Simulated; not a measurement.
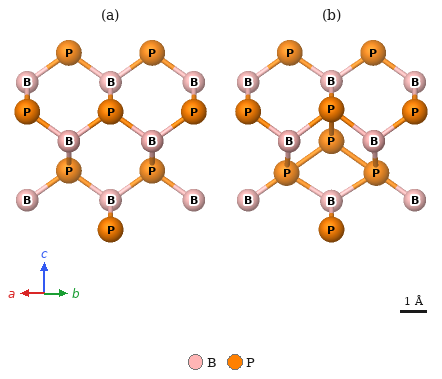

Left: perfect BP. Right: the same region with one point defect, after relaxing the atoms in a supercell of 16 sites. A ball-and-stick model of the atoms within 4.6 Å of one point, in a slice 5.0 Å thick across the line of sight, seen along [110].

Level of theory: DFT PBE, scalar-relativistic, plane waves, PAW. (plane-wave cutoff 420 eV; k-point mesh 4 × 4 × 4; occupations gaussian; smearing width 0.01 eV; collinear spin) The cell is small and the k-mesh coarse, so the numbers are rough. The axes drawn are those of the host's conventional cell.

Q: Which defect is it?

A: An extra phosphorus atom is put between the host's atoms (an interstitial).

The charge state of the cell is 0.

Q: What does the relaxation do around it?

A: The P atom starts with 4 P at 1.97 Å, 6 B at 2.27 Å around its place and ends with 4 P at 2.12 Å, 6 B at 2.31 Å. Of the host's atoms, a phosphorus atom moves furthest from its site, by 0.15 Å. Relaxing the atoms from the host's sites lowers the energy by 1.70 eV. At a tolerance of 0.02 Å the relaxed supercell has space group F-43m.

Wall times, where recorded: PBE single point (16 atoms), 0.98 s; PBE relaxation (17 atoms), 13 s. They ran on 4 threads of Intel Xeon 6975P-C (Granite Rapids). Each time covers all that its run computed. The machines were shared, and the program was a development build.
